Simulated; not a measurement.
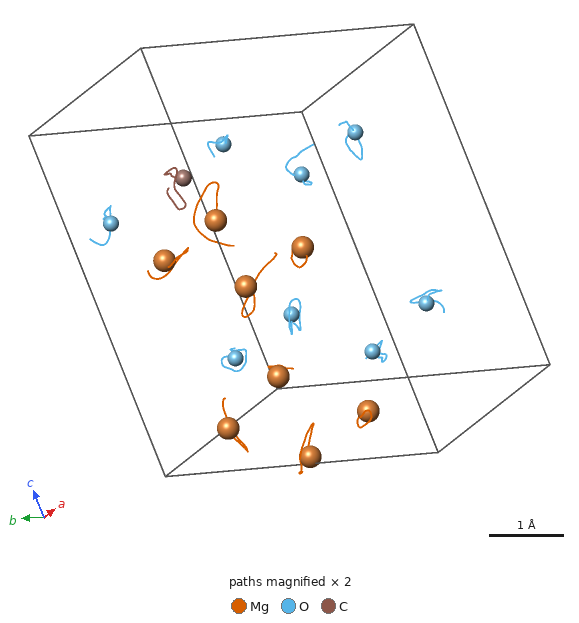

First-principles dynamics of MgO with an interstitial C (17 atoms in the cell), 70 fs long. Lines trace each atom's path, in the colour of its element; spheres stand at the starting positions. The excursions are magnified 2 times. Seen from a free direction in the reduced simulation cell.

Theory: DFT PBE, scalar-relativistic, plane waves, PAW. Run with plane-wave cutoff 420 eV; k-point mesh 2 × 2 × 2; Fermi-Dirac smearing 0.02 eV; spin collinear; low-accuracy preset; Langevin thermostat (NVT); set temperature 1500 K; time step 1 fs; friction 0.02 per fs.

**Describe the motion.**

Root-mean-square distances from the starting positions over the second half, with the common drift of all atoms taken out: C 0.21 Å, Mg 0.14 Å, O 0.12 Å. The run lasts only 70 fs, too short to tell vibration from diffusion. The mean temperature in the second half is 1373 K (standard deviation 201 K). The potential energy is still drifting at the end, so the run hasn't reached equilibrium. The potential energy in the second half lies on average 150 meV per atom above the first frame.

Limits of the set-up: the k-point mesh is coarse for a cell with partly filled bands; the program's low-accuracy preset was used; the periodic images lie only 5.6 Å apart, so the values are limited by the cell's size.

PAW datasets: the set soft_1.

The PBE dynamics run behind this (17 atoms in its input) took 12 min on one thread of Intel Xeon at 2.6 GHz (Ice Lake), with a peak memory of 0.84 GiB. Launch command: `dft run input.yaml --threads 1 --pin off --max-ram 3072MiB --backend cpu --events-out ev --progress --plain --runs-dir out`. The host was shared, so the time is rough. The program was a development build.
